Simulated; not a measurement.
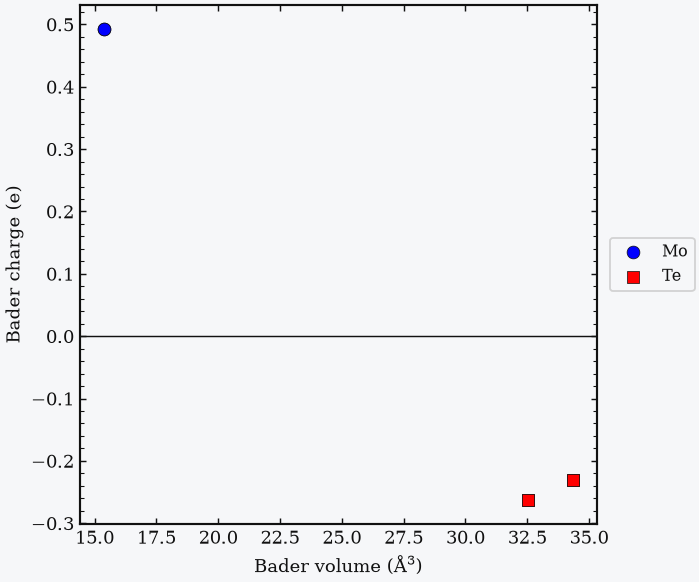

Bader charges of the atoms (positive: electrons lost), against the volumes of their basins.

System: Te$_{2}$Mo, space group P2_1/m (No. 11), 6 atoms in the cell.

Space group P2_1/m (No. 11). a = 6.277 Å, b = 3.350 Å, c = 36.138 Å, α = 90.00°, β = 90.01°, γ = 90.00°
| atom | site | symmetry | x | y | z |
| --- | --- | --- | --- | --- | --- |
| Te | 2e | m | 0.0773 | 0.7500 | 0.4434 |
| Te | 2e | m | 0.5677 | 0.2500 | 0.4592 |
| Mo | 2e | m | 0.8175 | 0.7500 | 0.5023 |

Method: DFT LDA, scalar-relativistic, plane waves, PAW, no spin polarisation, 6×10×1 k mesh, 420 eV cutoff, Gaussian smearing of 0.1 eV.

Which way does charge flow, and how much?

The Bader charges are Mo +0.49 e and Te −0.25 e. Electrons move from Mo to Te, 1.0 e a cell.

Which atoms take the most room?

Te has the largest basins, 33.4 Å³ on average, and Mo the smallest, 15.4 Å³.

Time and hardware: a run of the LDA single point behind this (6 atoms in its input) took 16 min of wall time on one thread of Intel Xeon at 2.5 GHz (Skylake/Cascade Lake), with a peak memory of 2.2 GiB. The host was shared, so the time is rough. The program was a development build.
